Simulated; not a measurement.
# Eu2Co4Si3Ge: what the fields show

```yaml
crystal:
  lattice:
    - [3.93119, 0.00000, 0.00000]
    - [0.00000, 3.93119, 0.00000]
    - [0.00000, 0.00000, 10.17896]
  atoms:
    - { symbol: Co, position: [0.00000, 0.50000, 0.25679] }
    - { symbol: Co, position: [0.50000, 0.00000, 0.74786] }
    - { symbol: Co, position: [0.50000, 0.00000, 0.25679] }
    - { symbol: Co, position: [0.00000, 0.50000, 0.74786] }
    - { symbol: Eu, position: [0.00000, 0.00000, 0.99704] }
    - { symbol: Eu, position: [0.50000, 0.50000, 0.50119] }
    - { symbol: Ge, position: [0.50000, 0.50000, 0.13046] }
    - { symbol: Si, position: [0.00000, 0.00000, 0.63309] }
    - { symbol: Si, position: [0.00000, 0.00000, 0.36893] }
    - { symbol: Si, position: [0.50000, 0.50000, 0.85999] }
```

Space group P4mm; a cell that goes back to a database of computed crystals (as listed there, or changed since), not necessarily the ambient phase; no Hubbard U on the f states and no spin–orbit coupling; spin-polarised.

Computed with DFT PBE, scalar-relativistic, plane waves, PAW.

In a PAW calculation such maps are meaningful between the atoms, not at the nuclei.

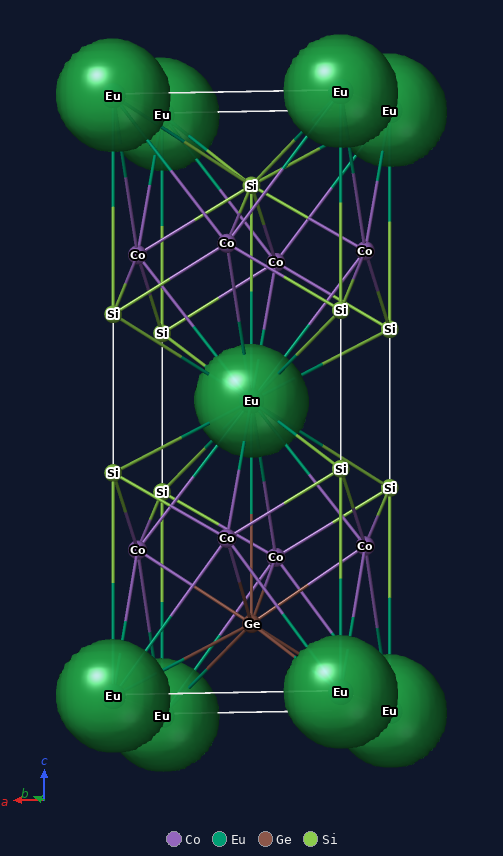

Figure 1. Isosurface of the spin density (up minus down) at +0.15 e/Å³ (green), seen at an oblique angle. Sticks mark near contacts.

> Where is the spin, and how is it ordered?

The largest spin moments sit on Eu: +6.6 μB (×2) in one cell of 10 atoms: parallel moments (a ferromagnetic arrangement) in this solution. The cell of the calculation (10 atoms) carries 13.6 μB of net spin moment.

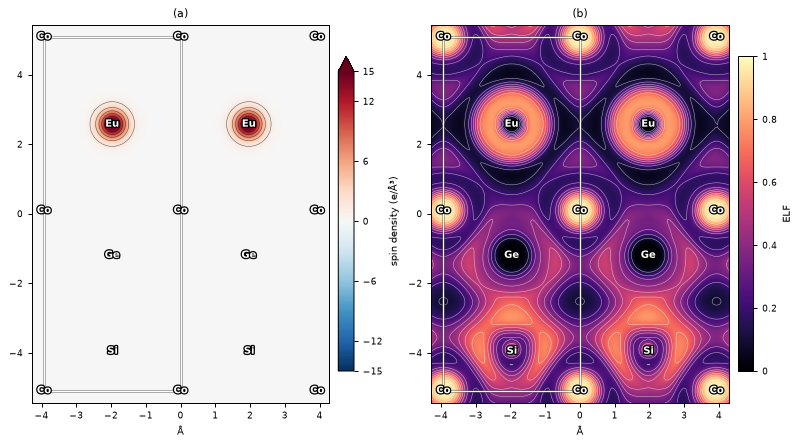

Figure 2. (a) spin density (up minus down); (b) ELF on the (100) plane of the conventional cell.

> What do the fields say about this system?

Atoms in the plane: Co, Eu, Ge and Si. Co–Si (2.27 Å): the ELF peaks at about 0.70 in the valence shell of Si, 0.9 Å from its nucleus, and is about 0.45 at the midpoint. Co–Ge (2.35 Å): the ELF is about 0.40 at the midpoint. Eu–Co (3.19 Å): the ELF is about 0.15 at the midpoint; no localised pair shows between them. The features right at Co and Eu lie inside the PAW spheres, where the map follows smoothed inner orbitals and isn't to be read closely.

> Does the calculation give a band gap?

It is gapless in this calculation (a metal or semimetal).

A run of the PBE cell relaxation behind this (10 atoms in its input) took 5.4 min of wall time on 8 threads of Arm Neoverse V1, with a peak memory of 1.5 GiB. The command was `dft run input.yaml --threads 8 --pin off --max-ram 14336MiB --backend cpu --events-out ev --progress --plain --runs-dir out`. The host was shared, and the program was a development build.
